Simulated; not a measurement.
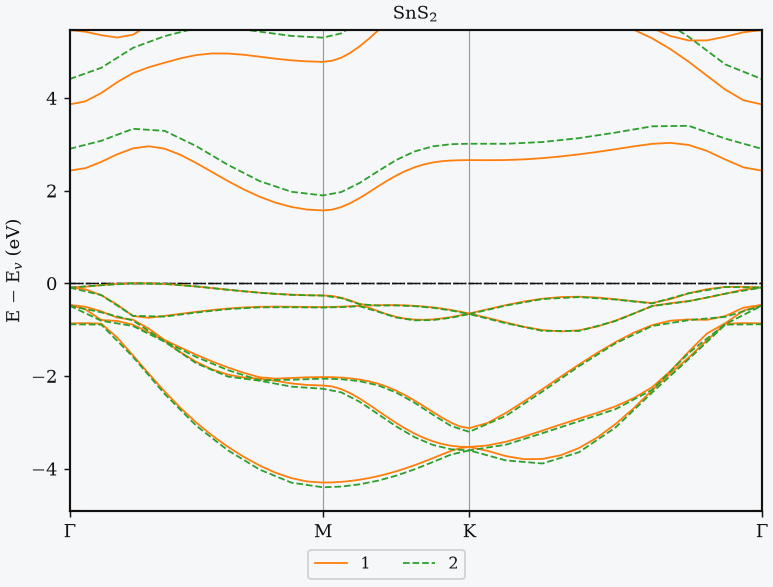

Band structures of SnS$_{2}$ (slab), 3 atoms in the cell, by two methods on the same cell. Each is counted from its own valence-band top.

Which curve is which? The methods: PBE+D3(BJ), r2SCAN.

1 is PBE+D3(BJ); 2 is r2SCAN. PBE+D3(BJ) gives a gap of 1.57 eV along the path and r2SCAN gives a gap of 1.90 eV along the path.

Settings. PBE+D3(BJ): DFT PBE+D3(BJ), scalar-relativistic, plane waves, PAW, no spin polarisation, 9×9×1 k mesh, 420 eV cutoff, Gaussian smearing of 0.02 eV. r2SCAN: DFT r2SCAN, scalar-relativistic, plane waves, PAW, no spin polarisation, 9×9×1 k mesh, 500 eV cutoff, Gaussian smearing of 0.02 eV.

Wall time of the runs with 3 atoms in the input: r2SCAN single point, 52 s; PBE+D3(BJ) single point, 98 s. They ran on one thread (processor not recorded). Each time covers all that its run computed. The program was a development build.
